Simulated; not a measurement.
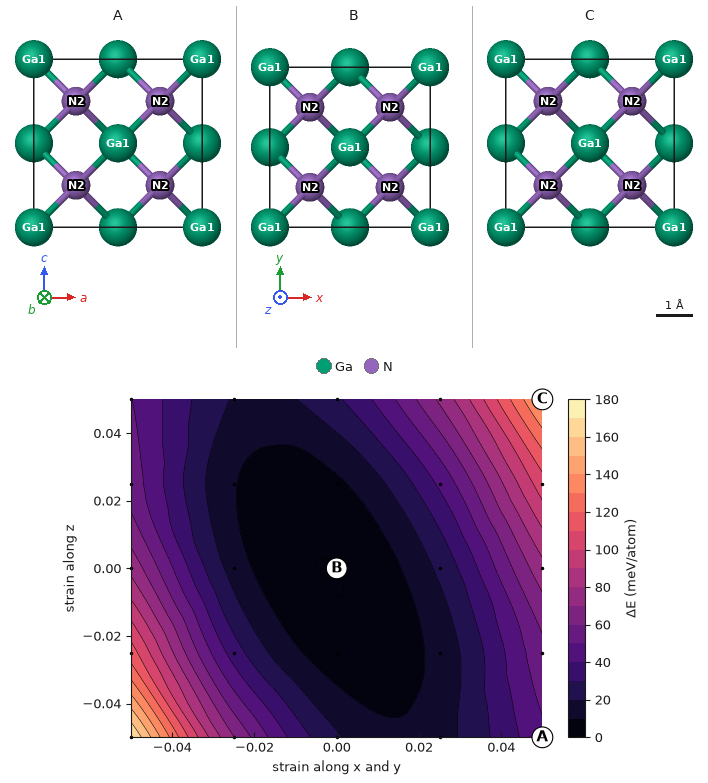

A scan of a crystal of GaN (F-43m): the cell is strained equally along x and y and separately along z, with the atoms kept at their fractional coordinates. x, y and z are the Cartesian axes of the input. The map is interpolated between the computed points (dots). The lettered frames are marked on it. Style: ball-and-stick. Shown: the conventional cell (4 times the calculation's cell), along the b axis. Lengths and directions refer to the drawn axes.

All numbers below come from DFT r2SCAN, scalar-relativistic, plane waves, PAW. (plane-wave cutoff 500 eV; k-point mesh 10 × 10 × 10; occupations gaussian; smearing width 0.05 eV; no spin polarisation). Energies (free energies at the smearing named) are counted from the cell as listed in its source, which wasn't relaxed.

### Describe the energy landscape.

In pairs of (strain along x and y; strain along z): the lowest computed point lies at (0.000, 0.000) (0.0 meV/atom), the highest at (−0.050, −0.050) (170.4 meV/atom). The valley is tilted: raising the in-plane strain is made harder by raising the strain along z. Over the ranges scanned the energy rises more along the first axis, the in-plane strain. The pressure runs from −21.4 GPa at (0.050, 0.050) to 39.8 GPa at (−0.050, −0.050). The frames lie at A (0.050, −0.050): 47.5 meV/atom, B (0.000, 0.000): 0.0 meV/atom, C (0.050, 0.050): 143.6 meV/atom.

Timing: 24 of the runs behind this (r2SCAN single point; inputs of 2 atoms) needed 3.4 to 17 s of wall time each (median 13 s), on one thread of Intel Xeon Platinum 8488C (Sapphire Rapids) or Intel Xeon at 2.5 GHz (Skylake/Cascade Lake). Launch command: `dft run input.yaml --threads 1 --pin off --max-ram 2560MiB --backend cpu --events-out ev --progress --plain --runs-dir out`. The hosts were shared, and the program was a development build.
